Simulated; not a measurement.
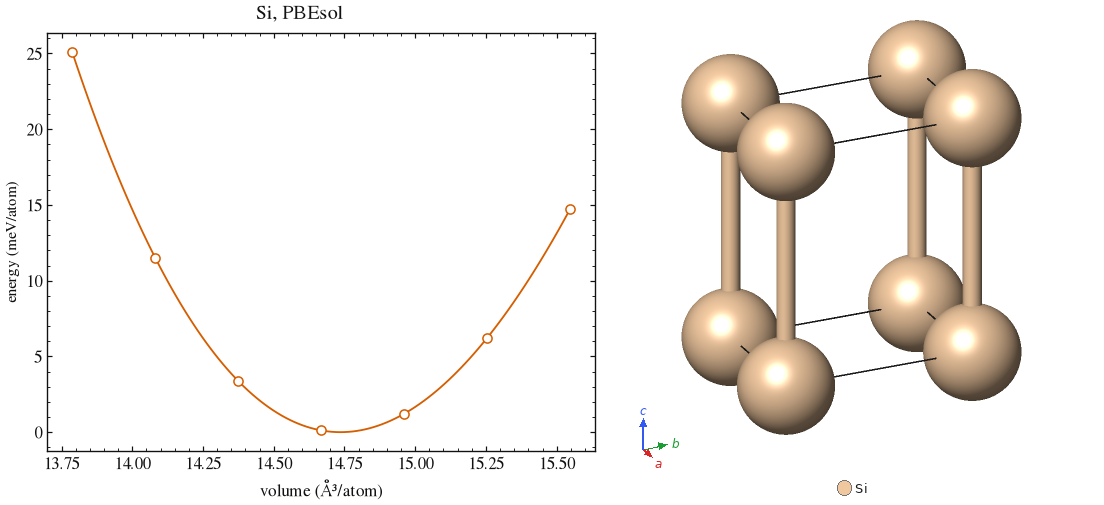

Plotted: energy against volume for Si, space group P6/mmm (No. 191). The conventional cell is drawn beside the plot.

Structure:
```xyz
1
Lattice="2.6205 0.0000 0.0000 -1.3103 2.2695 0.0000 0.0000 0.0000 2.4664" Properties=species:S:1:pos:R:3 pbc="T T T"
Si    0.0000    0.0000    0.0000
```

Method: all-electron LAPW DFT, no spin polarisation; energies at scaled volumes of the given cell, shape and fractions fixed, counted from the fit's minimum, third-order Birch-Murnaghan fit. Level: PBEsol.

k mesh 12×12×11; occupations Fermi–Dirac; smearing width 0.05 eV; potentials all electron LAPW, scalar relativistic; program settings basis error eV/atom 0.0005.

From this curve and the settings, what does the calculation give for the pressure at the same points?

The pressure falls from 9.01 GPa at volume 13.79 Å³/atom to −5.53 GPa at 15.55 Å³/atom, and changes sign near 14.74 Å³/atom.

```
volume (Å³/atom)  pressure (GPa)
           13.79            9.01
           14.08            5.88
           14.37            3.07
           14.67            0.55
           14.96           -1.71
           15.25           -3.73
           15.55           -5.53
```

Note: the atomic fractions, and in a volume scan the shape, are frozen while scaling, which makes layered, chain and framework solids too stiff.

Time and hardware: the PBEsol equation of state behind this took 21 s (wall time) on one thread of Arm Neoverse V2. The host was shared, and the program was a development build.
